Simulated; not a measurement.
Structure data:

```cif
data_structure
_symmetry_space_group_name_H-M 'P 1'
_symmetry_Int_Tables_number 1
_cell_length_a 2.6730
_cell_length_b 2.6730
_cell_length_c 4.6002
_cell_angle_alpha 90.000
_cell_angle_beta 90.000
_cell_angle_gamma 120.000
_cell_volume 28.46
loop_
_atom_site_label
_atom_site_type_symbol
_atom_site_fract_x
_atom_site_fract_y
_atom_site_fract_z
_atom_site_occupancy
Rh1 Rh 0.66667 0.33333 0.75000 1
Rh2 Rh 0.33333 0.66667 0.25000 1
```

> Before looking at a picture, describe the arrangement of atoms.

The element is rhodium. Symmetry: P6_3/mmc (No. 194), primitive hexagonal lattice. Prototype: hexagonal close-packed (Mg type). The cell holds two atoms. About every Rh there are twelve Rh in an anticuboctahedral arrangement at 2.67 to 2.77 Å. The bonds build a three-dimensional framework.

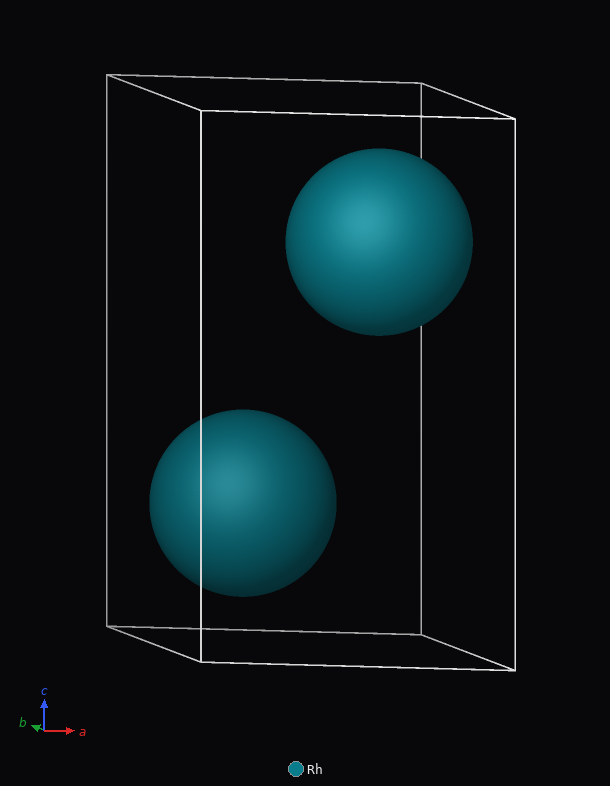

Drawn in the spheres-only manner and seen slightly off an axis. Thin lines show the conventional unit cell, with boundary atoms drawn in all their periodic places.

Starting structure: a structure listed in the Materials Project. The cell was then strained or its atoms displaced on purpose. It went into a calculation with the program.

Timing: the PBE single point behind this (2 atoms in its input) took 14 s (wall time) on one thread (processor not recorded). Launch command: `dft run input.yaml --threads 1 --pin off --max-ram 1331MiB --backend cpu --events-out ev --progress --plain --runs-dir out`. The program was a development build.
